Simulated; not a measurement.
Si2Mo

The calculation's input:

```
crystal:
  lattice:
    - [4.5854715599, 0.0, 0.0]
    - [-2.29273578, 3.9711348592, 0.0]
    - [0.0, 0.0, 6.5797601]
  atoms:
    - { symbol: Mo, position: [0.5, 0.5, 0.8333333333] }
    - { symbol: Mo, position: [0.0, 0.5, 0.1666666667] }
    - { symbol: Mo, position: [0.5, 0.0, 0.5] }
    - { symbol: Si, position: [0.16387298, 0.32774596, 0.5] }
    - { symbol: Si, position: [0.67225404, 0.83612702, 0.1666666667] }
    - { symbol: Si, position: [0.83612702, 0.16387298, 0.8333333333] }
    - { symbol: Si, position: [0.83612702, 0.67225404, 0.5] }
    - { symbol: Si, position: [0.32774596, 0.16387298, 0.1666666667] }
    - { symbol: Si, position: [0.16387298, 0.83612702, 0.8333333333] }
hamiltonian:
  xc: blyp
  pseudopotentials: { kind: paw }
  dispersion: d4
kpoints:
  mp_grid: { grid: [7, 7, 4] }
scf:
  occupations: { method: fermi_dirac, width: 0.05 }
output:
  forces: true
  stress: true
  eigenvalues: true
  write_density: true
  write_potential: true
  elf: true
  volumetric_format: npy
relax:
  f_tol: 0.01
  max_steps: 40
  cell: { stress_tol: 0.05 }
```

Launched as:

```sh
dft run input.yaml --threads 4 --pin off --max-ram 11264MiB --backend cpu --events-out ev --progress --plain --runs-dir out
```

Below, planes, directions and counts refer to the conventional cell (a = 4.59 Å, b = 4.59 Å, c = 6.56 Å, α = 90.00°, β = 90.00°, γ = 120.00°).

The fields are those of the run's last geometry, not of the input's.

Space group P6₂22; a structure from a database of computed crystals, not necessarily the ambient phase.

The calculation used Kohn-Sham DFT of a periodic cell, BLYP with D4, built-in PAW.

Predict the valence pseudo-density and electron localisation function between the atoms.

Answer. Si–Si (2.61 Å): ρ is about 0.34 e/Å³ halfway; the ELF peaks at about 0.70 between the atoms.

Does the calculation make it a metal, or give it a gap?

Answer. It is gapped, with a Kohn–Sham gap of 0.27 eV on the k-point mesh, an upper bound to the gap of this method.

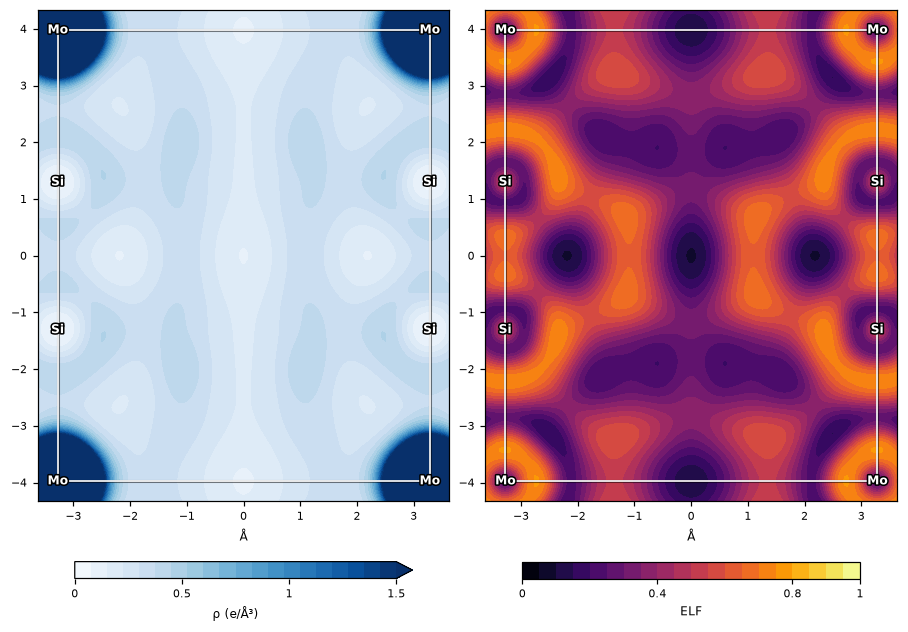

Computed valence pseudo-density and electron localisation function on the (110) plane of the conventional cell, in this order. 

In a PAW calculation such maps are meaningful between the atoms, not at the nuclei.

A run of the BLYP+D4 cell relaxation behind this (9 atoms in its input) needed 8.8 s of wall time on 4 threads of Intel Xeon 6975P-C (Granite Rapids), with a peak memory of 0.52 GiB. The host was shared with other jobs. The program was a development build.
